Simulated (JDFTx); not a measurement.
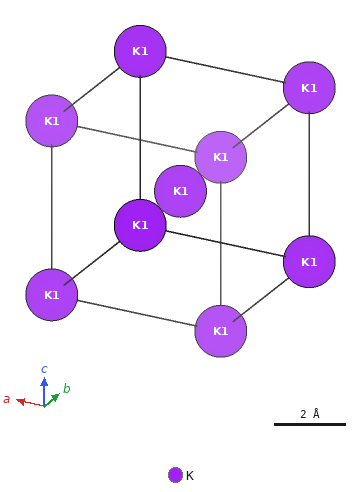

Figure 1. The input geometry (ball-and-stick view of the cell 2 times as large as that of the calculation, set on its symmetry axes, seen at an oblique angle; atoms are numbered from 1 in the order of the input).

**Run report: K, geometry relaxation (part 1 of 2)**

- system: K (Im-3m, 1 atom in the cell)
- method: Kohn-Sham DFT of a periodic cell, SCAN, SG15-PBE-1.2, no spin polarisation (JDFTx 1.7.0 (patched build))

The structure derives from a Materials Project entry.

### The program's output
```
*************** JDFTx 1.7.0 (patched build) ***************

Input parsed successfully to the following command list (including defaults):
[... the input with its defaults ...]

---------- Setting up symmetries ----------

Found 48 point-group symmetries of the bravais lattice
Found 48 space-group symmetries with basis
Applied RMS atom displacement 0 bohrs to make symmetries exact.

---------- Initializing the Grid ----------
R =
[     -5.09765      5.09765      5.09765  ]
[      5.09765     -5.09765      5.09765  ]
[      5.09765      5.09765     -5.09765  ]
unit cell volume = 529.87
G =
[ -1.13072e-17   0.616283   0.616283  ]
[   0.616283 -1.13072e-17   0.616283  ]
[   0.616283   0.616283 -1.13072e-17  ]
Minimum fftbox size, Smin = [  52  52  52  ]
Chosen fftbox size, S = [  54  54  54  ]

---------- Exchange Correlation functional ----------
Initialized LibXC exchange functional 'SCAN exchange of Sun, Ruzsinszky, and Perdew'
Initialized LibXC correlation functional 'SCAN correlation of Sun, Ruzsinszky, and Perdew'

---------- Setting up pseudopotentials ----------
Width of ionic core gaussian charges (only for fluid interactions / plotting) set to 0

Reading pseudopotential file 'pseudo/K.upf':
  'K' pseudopotential, 'PBE' functional
  Generated using ONCVPSP code by D. R. Hamann
  9 valence electrons, 0 orbitals, 6 projectors, 602 radial grid points, with lMax = 2
  Core radius for overlap checks: 2.06 bohrs.

Initialized 1 species with 1 total atoms.

Folded 1 k-points by 4x4x4 to 64 k-points.

---------- Setting up k-points, bands, fillings ----------
Reduced to 8 k-points under symmetry.
Computing the number of bands and number of electrons
Calculating initial fillings.
nElectrons:   9.000000   nBands: 10   nStates: 8

----- Setting up reduced wavefunction bases (one per k-point) -----
average nbasis = 6406.922 , ideal nbasis = 6402.553

---------- Setting up ewald sum ----------
Optimum gaussian width for ewald sums = 3.182861 bohr.
Real space sum over 2197 unit cells with max indices [  6  6  6  ]
Reciprocal space sum over 2197 terms with max indices [  6  6  6  ]

---------- Allocating electronic variables ----------
Initializing wave functions:  (No orbitals for LCAO)  bandwidth-limited random numbers

--------- Lattice Minimization ---------

Setting the auxilliary hamiltonian equal to the subspace hamiltonian.

-------- Electronic minimization -----------
Will mix electronic and kinetic density at each iteration.
	FillingsUpdate:  mu: +0.349322473  nElectrons: 9.000000
	FillingsUpdate:  mu: -0.643507086  nElectrons: 9.000000
SCF: Cycle:  0   F: -26.772335278152244   dF: -1.443e+01   |Residual|: 2.023e+00   |deigs|: 1.576e+00
	FillingsUpdate:  mu: -0.850042443  nElectrons: 9.000000
SCF: Cycle:  1   F: -27.050035010667781   dF: -2.777e-01   |Residual|: 2.993e+00   |deigs|: 2.636e-01
	FillingsUpdate:  mu: -1.435101828  nElectrons: 9.000000
SCF: Cycle:  2   F: -26.306072773014137   dF: +7.440e-01   |Residual|: 5.049e+00   |deigs|: 5.520e-01
	FillingsUpdate:  mu: -10.411261219  nElectrons: 9.000000
SCF: Cycle:  3   F: +39.254888718478519   dF: +6.556e+01   |Residual|: 9.103e+00   |deigs|: 1.476e+01
	FillingsUpdate:  mu: -4.794416074  nElectrons: 9.000000
SCF: Cycle:  4   F: +39.904540102138768   dF: +6.497e-01   |Residual|: 8.697e+00   |deigs|: 1.202e+01
	FillingsUpdate:  mu: -49.206503572  nElectrons: 9.000000
SCF: Cycle:  5   F: +110.229645947859282   dF: +7.033e+01   |Residual|: 2.652e+01   |deigs|: 4.071e+01
	FillingsUpdate:  mu: +1.041057961  nElectrons: 9.000000
SCF: Cycle:  6   F: +21.534994703114883   dF: -8.869e+01   |Residual|: 9.318e+00   |deigs|: 4.406e+01
	FillingsUpdate:  mu: +0.193875737  nElectrons: 9.000000
SCF: Cycle:  7   F: -22.559374601179712   dF: -4.409e+01   |Residual|: 2.926e+00   |deigs|: 7.023e+00
	FillingsUpdate:  mu: -0.077064323  nElectrons: 9.000000
SCF: Cycle:  8   F: -26.830185202306104   dF: -4.271e+00   |Residual|: 7.651e-01   |deigs|: 5.703e-01
	FillingsUpdate:  mu: -0.269454136  nElectrons: 9.000000
SCF: Cycle:  9   F: -26.690349490820761   dF: +1.398e-01   |Residual|: 5.544e-01   |deigs|: 1.429e-01
	FillingsUpdate:  mu: -0.258953265  nElectrons: 9.000000
SCF: Cycle: 10   F: -26.658991451415272   dF: +3.136e-02   |Residual|: 5.062e-01   |deigs|: 3.931e-02
	FillingsUpdate:  mu: -0.053937935  nElectrons: 9.000000
SCF: Cycle: 11   F: -27.747403794199496   dF: -1.088e+00   |Residual|: 1.401e+00   |deigs|: 2.166e-01
	FillingsUpdate:  mu: -1.049177995  nElectrons: 9.000000
SCF: Cycle: 12   F: -0.233105060634914   dF: +2.751e+01   |Residual|: 4.186e+00   |deigs|: 6.660e-01
	FillingsUpdate:  mu: -41.152712183  nElectrons: 9.000000
SCF: Cycle: 13   F: +94.365742679127408   dF: +9.460e+01   |Residual|: 1.991e+01   |deigs|: 3.662e+01
	FillingsUpdate:  mu: -1.005149430  nElectrons: 9.000000
SCF: Cycle: 14   F: -5.283984863525624   dF: -9.965e+01   |Residual|: 3.994e+00   |deigs|: 3.679e+01
	FillingsUpdate:  mu: +0.037254272  nElectrons: 9.000000
SCF: Cycle: 15   F: -27.489264254028718   dF: -2.221e+01   |Residual|: 5.161e-01   |deigs|: 7.571e-01
	FillingsUpdate:  mu: -298.934264179  nElectrons: 9.000000
SCF: Cycle: 16   F: +138.571572593774420   dF: +1.661e+02   |Residual|: 5.853e+01   |deigs|: 2.511e+02
	FillingsUpdate:  mu: -0.025209426  nElectrons: 9.000000
SCF: Cycle: 17   F: -17.687733118334073   dF: -1.563e+02   |Residual|: 1.895e+00   |deigs|: 2.512e+02
	FillingsUpdate:  mu: +0.097298424  nElectrons: 9.000000
SCF: Cycle: 18   F: -26.466871963829636   dF: -8.779e+00   |Residual|: 7.082e-01   |deigs|: 1.505e-01
	FillingsUpdate:  mu: -0.192318806  nElectrons: 9.000000
SCF: Cycle: 19   F: -27.206076889198521   dF: -7.392e-01   |Residual|: 6.859e-01   |deigs|: 4.353e-01
	FillingsUpdate:  mu: +0.030520968  nElectrons: 9.000000
SCF: Cycle: 20   F: -28.251587823568748   dF: -1.046e+00   |Residual|: 9.930e-01   |deigs|: 1.598e-01
	FillingsUpdate:  mu: +0.026212966  nElectrons: 9.000000
SCF: Cycle: 21   F: -28.237998842251386   dF: +1.359e-02   |Residual|: 1.007e+00   |deigs|: 3.395e-02
	FillingsUpdate:  mu: +0.037546137  nElectrons: 9.000000
SCF: Cycle: 22   F: -28.323138418413180   dF: -8.514e-02   |Residual|: 7.637e-01   |deigs|: 5.536e-02
	FillingsUpdate:  mu: +0.047188132  nElectrons: 9.000000
SCF: Cycle: 23   F: -28.394188242377240   dF: -7.105e-02   |Residual|: 4.525e-01   |deigs|: 8.043e-02
	FillingsUpdate:  mu: +0.050678407  nElectrons: 9.000000
SCF: Cycle: 24   F: -28.413907836251674   dF: -1.972e-02   |Residual|: 3.204e-01   |deigs|: 3.052e-02
	FillingsUpdate:  mu: +0.054403415  nElectrons: 9.000000
SCF: Cycle: 25   F: -28.429921346941736   dF: -1.601e-02   |Residual|: 1.642e-01   |deigs|: 3.955e-02
	FillingsUpdate:  mu: +0.055087991  nElectrons: 9.000000
SCF: Cycle: 26   F: -28.423337968421155   dF: +6.583e-03   |Residual|: 9.937e-02   |deigs|: 3.580e-02
	FillingsUpdate:  mu: +0.053794755  nElectrons: 9.000000
SCF: Cycle: 27   F: -28.435805825481879   dF: -1.247e-02   |Residual|: 8.950e-02   |deigs|: 1.040e-02
	FillingsUpdate:  mu: +0.053128476  nElectrons: 9.000000
SCF: Cycle: 28   F: -28.429826700655411   dF: +5.979e-03   |Residual|: 9.954e-02   |deigs|: 3.196e-02
	FillingsUpdate:  mu: +0.056425620  nElectrons: 9.000000
SCF: Cycle: 29   F: -28.438439901728007   dF: -8.613e-03   |Residual|: 1.043e-01   |deigs|: 5.172e-03
	FillingsUpdate:  mu: -12.910494972  nElectrons: 9.000000
SCF: Cycle: 30   F: +110.082086352748433   dF: +1.385e+02   |Residual|: 4.848e+01   |deigs|: 1.065e+01
	FillingsUpdate:  mu: +0.359258454  nElectrons: 9.000000
SCF: Cycle: 31   F: -26.454838374694035   dF: -1.365e+02   |Residual|: 7.124e-01   |deigs|: 1.093e+01
	FillingsUpdate:  mu: +0.108443747  nElectrons: 9.000000
SCF: Cycle: 32   F: -27.058065610214019   dF: -6.032e-01   |Residual|: 6.252e-01   |deigs|: 4.780e-01
	FillingsUpdate:  mu: +0.055422321  nElectrons: 9.000000
SCF: Cycle: 33   F: -28.153036656070448   dF: -1.095e+00   |Residual|: 2.861e-01   |deigs|: 1.461e-01
	FillingsUpdate:  mu: +0.056051449  nElectrons: 9.000000
SCF: Cycle: 34   F: -28.415397122694596   dF: -2.624e-01   |Residual|: 1.613e-01   |deigs|: 6.031e-02
	FillingsUpdate:  mu: +0.067567895  nElectrons: 9.000000
SCF: Cycle: 35   F: -28.420593894046213   dF: -5.197e-03   |Residual|: 3.363e-01   |deigs|: 5.992e-02
	FillingsUpdate:  mu: +0.073884146  nElectrons: 9.000000
SCF: Cycle: 36   F: -28.409627996421815   dF: +1.097e-02   |Residual|: 4.268e-01   |deigs|: 2.343e-02
	FillingsUpdate:  mu: +0.050025823  nElectrons: 9.000000
SCF: Cycle: 37   F: -28.435333394465896   dF: -2.571e-02   |Residual|: 1.093e-01   |deigs|: 1.147e-01
	FillingsUpdate:  mu: +0.048936022  nElectrons: 9.000000
SCF: Cycle: 38   F: -28.436227276472820   dF: -8.939e-04   |Residual|: 1.456e-01   |deigs|: 9.391e-03
	FillingsUpdate:  mu: +0.048662910  nElectrons: 9.000000
SCF: Cycle: 39   F: -28.436212100736480   dF: +1.518e-05   |Residual|: 1.457e-01   |deigs|: 7.480e-04
	FillingsUpdate:  mu: +0.052088581  nElectrons: 9.000000
SCF: Cycle: 40   F: -28.437978870254973   dF: -1.767e-03   |Residual|: 9.792e-02   |deigs|: 1.264e-02
	FillingsUpdate:  mu: +0.040862785  nElectrons: 9.000000
SCF: Cycle: 41   F: -28.397272963611471   dF: +4.071e-02   |Residual|: 5.067e-01   |deigs|: 1.054e-01
	FillingsUpdate:  mu: +0.047817280  nElectrons: 9.000000
SCF: Cycle: 42   F: -28.429518030311893   dF: -3.225e-02   |Residual|: 2.059e-01   |deigs|: 6.941e-02
	FillingsUpdate:  mu: +0.051745673  nElectrons: 9.000000
SCF: Cycle: 43   F: -28.438277043872148   dF: -8.759e-03   |Residual|: 4.480e-02   |deigs|: 3.885e-02
	FillingsUpdate:  mu: +0.055624221  nElectrons: 9.000000
SCF: Cycle: 44   F: -28.439237594143233   dF: -9.606e-04   |Residual|: 1.985e-02   |deigs|: 1.451e-02
	FillingsUpdate:  mu: +0.055246184  nElectrons: 9.000000
SCF: Cycle: 45   F: -28.439346073153796   dF: -1.085e-04   |Residual|: 7.577e-03   |deigs|: 1.787e-03
	FillingsUpdate:  mu: +0.055718212  nElectrons: 9.000000
SCF: Cycle: 46   F: -28.439356996642829   dF: -1.092e-05   |Residual|: 2.447e-03   |deigs|: 1.809e-03
	FillingsUpdate:  mu: +0.055375885  nElectrons: 9.000000
SCF: Cycle: 47   F: -28.439402640465044   dF: -4.564e-05   |Residual|: 1.717e-03   |deigs|: 1.204e-03
	FillingsUpdate:  mu: +0.055283146  nElectrons: 9.000000
SCF: Cycle: 48   F: -28.439409440122546   dF: -6.800e-06   |Residual|: 5.295e-04   |deigs|: 4.734e-04
	FillingsUpdate:  mu: +0.055428904  nElectrons: 9.000000
SCF: Cycle: 49   F: -28.439413224215350   dF: -3.784e-06   |Residual|: 2.098e-04   |deigs|: 4.198e-04
	FillingsUpdate:  mu: +0.055418558  nElectrons: 9.000000
SCF: Cycle: 50   F: -28.439413589766705   dF: -3.656e-07   |Residual|: 8.032e-05   |deigs|: 9.858e-05
	FillingsUpdate:  mu: +0.055396346  nElectrons: 9.000000
SCF: Cycle: 51   F: -28.439413890147513   dF: -3.004e-07   |Residual|: 8.396e-05   |deigs|: 2.485e-04
	FillingsUpdate:  mu: +0.055402062  nElectrons: 9.000000
SCF: Cycle: 52   F: -28.439413905995949   dF: -1.585e-08   |Residual|: 2.917e-05   |deigs|: 8.322e-05
	FillingsUpdate:  mu: +0.055405180  nElectrons: 9.000000
SCF: Cycle: 53   F: -28.439413910091645   dF: -4.096e-09   |Residual|: 2.075e-05   |deigs|: 6.597e-05
	FillingsUpdate:  mu: +0.055404141  nElectrons: 9.000000
SCF: Cycle: 54   F: -28.439413912304083   dF: -2.212e-09   |Residual|: 2.191e-06   |deigs|: 5.067e-05
	FillingsUpdate:  mu: +0.055404548  nElectrons: 9.000000
SCF: Cycle: 55   F: -28.439413912446909   dF: -1.428e-10   |Residual|: 9.568e-07   |deigs|: 2.640e-05
	FillingsUpdate:  mu: +0.055404778  nElectrons: 9.000000
SCF: Cycle: 56   F: -28.439413912501053   dF: -5.414e-11   |Residual|: 3.093e-07   |deigs|: 2.649e-05
SCF: Converged (|Delta E|<1.000000e-09 for 2 iters).

Setting wave functions to eigenvectors of Hamiltonian
# Lattice vectors:
R =
[     -5.09765      5.09765      5.09765  ]
[      5.09765     -5.09765      5.09765  ]
[      5.09765      5.09765     -5.09765  ]
unit cell volume = 529.87

# Strain tensor in Cartesian coordinates:
[            0            0            0  ]
[            0            0            0  ]
[            0            0            0  ]

# Stress tensor in Cartesian coordinates [Eh/a0^3]:
[  3.28025e-06            0            0  ]
[            0  3.28025e-06            0  ]
[            0            0  3.28025e-06  ]

# Ionic positions in cartesian coordinates:
ion K   0.000000000000000   0.000000000000000   0.000000000000000 1

# Forces in Cartesian coordinates:
force K   0.000000000000000   0.000000000000000   0.000000000000000 1

# Energy components:
   Eewald =      -14.4565679458164880
       EH =        9.9107245635120318
     Eloc =      -26.7146283943041070
      Enl =       -2.7872741472219023
      Exc =       -4.3143906205260665
       KE =        9.9236731380635543
-------------------------------------
     Etot =      -28.4384634062929749
       TS =        0.0009505062080760
-------------------------------------
        F =      -28.4394139125010526

LatticeMinimize: Iter:   0  F: -28.439413912501053  |grad|_K:  3.720e-04

-------- Electronic minimization -----------
Will mix electronic and kinetic density at each iteration.
	FillingsUpdate:  mu: +0.055404778  nElectrons: 9.000000
	FillingsUpdate:  mu: +0.055417351  nElectrons: 9.000000
SCF: Cycle:  0   F: -28.439414041401900   dF: -1.566e-08   |Residual|: 3.160e-04   |deigs|: 2.167e-05
	FillingsUpdate:  mu: +0.055433787  nElectrons: 9.000000
SCF: Cycle:  1   F: -28.439413989244411   dF: +5.216e-08   |Residual|: 1.597e-04   |deigs|: 7.402e-05
	FillingsUpdate:  mu: +0.055421521  nElectrons: 9.000000
[... 3 further cycles ...]
SCF: Cycle:  5   F: -28.439414050524729   dF: -1.741e-10   |Residual|: 3.259e-06   |deigs|: 1.905e-05
	FillingsUpdate:  mu: +0.055415817  nElectrons: 9.000000
SCF: Cycle:  6   F: -28.439414050637279   dF: -1.125e-10   |Residual|: 2.959e-06   |deigs|: 9.214e-06
SCF: Converged (|Delta E|<1.000000e-09 for 2 iters).

Setting wave functions to eigenvectors of Hamiltonian
LatticeMinimize: 	Wolfe criterion not satisfied: alpha: 1  (E-E0)/|gdotd0|: -0.99804  gdotd/gdotd0: 0.996065 (taking cubic step)

-------- Electronic minimization -----------
Will mix electronic and kinetic density at each iteration.
	FillingsUpdate:  mu: +0.055415817  nElectrons: 9.000000
	FillingsUpdate:  mu: +0.055440337  nElectrons: 9.000000
SCF: Cycle:  0   F: -28.439414288576074   dF: -6.281e-08   |Residual|: 6.313e-04   |deigs|: 6.489e-06
	FillingsUpdate:  mu: +0.055473216  nElectrons: 9.000000
SCF: Cycle:  1   F: -28.439414083559765   dF: +2.050e-07   |Residual|: 3.190e-04   |deigs|: 1.165e-04
	FillingsUpdate:  mu: +0.055449198  nElectrons: 9.000000
[... 3 further cycles ...]
SCF: Cycle:  5   F: -28.439414324796324   dF: -6.608e-10   |Residual|: 7.171e-06   |deigs|: 8.972e-06
	FillingsUpdate:  mu: +0.055437887  nElectrons: 9.000000
SCF: Cycle:  6   F: -28.439414325248308   dF: -4.520e-10   |Residual|: 6.846e-06   |deigs|: 4.535e-06
SCF: Converged (|Delta E|<1.000000e-09 for 2 iters).

Setting wave functions to eigenvectors of Hamiltonian
LatticeMinimize: 	Wolfe criterion not satisfied: alpha: 3  (E-E0)/|gdotd0|: -2.98212  gdotd/gdotd0: 0.989351 (taking cubic step)
```

Command: `jdftx -c 1 -i K.in -o K.out`.
